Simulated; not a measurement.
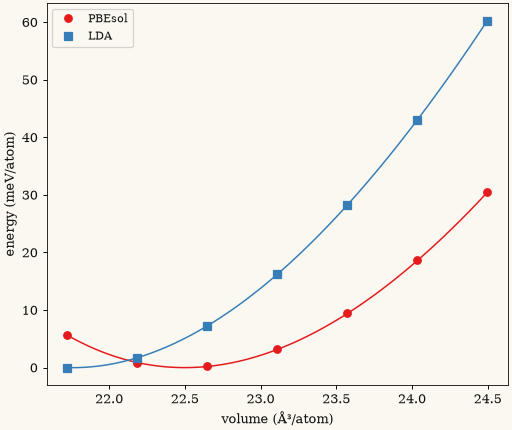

Figure. Energy against volume, with one curve for each functional, for NaGdS₂ (space group R-3m).

The fitted equilibrium volumes, smallest first, are LDA 21.761, PBEsol 22.499 Å³/atom. The fitted bulk moduli, smallest first, are PBEsol 63.6, LDA 68.9 GPa.

Method: plane-wave DFT, collinear spins; energies at scaled volumes of the given cell, shape and fractions fixed, counted from the fit's minimum, third-order Birch-Murnaghan fit. All runs: collinear spin.

k mesh 8×8×8; occupations Fermi–Dirac; smearing width 0.05 eV; potentials built-in PAW; wave cutoff 420 eV; density cutoff 1680 eV.

Caveats: the fit and the printed pressures may not fully agree, or the minimum may lie near the end of the range (LDA); the atomic fractions, and in a volume scan the shape, are frozen while scaling, which makes layered, chain and framework solids too stiff.

Timing: 16 timed runs behind this (inputs of 4 atoms) took 26 s to 3.7 min of wall time each (median 30 s), on 2 threads of Intel Xeon at 2.5 GHz (Skylake/Cascade Lake). The hosts were shared, so the times are rough. The program was a development build.
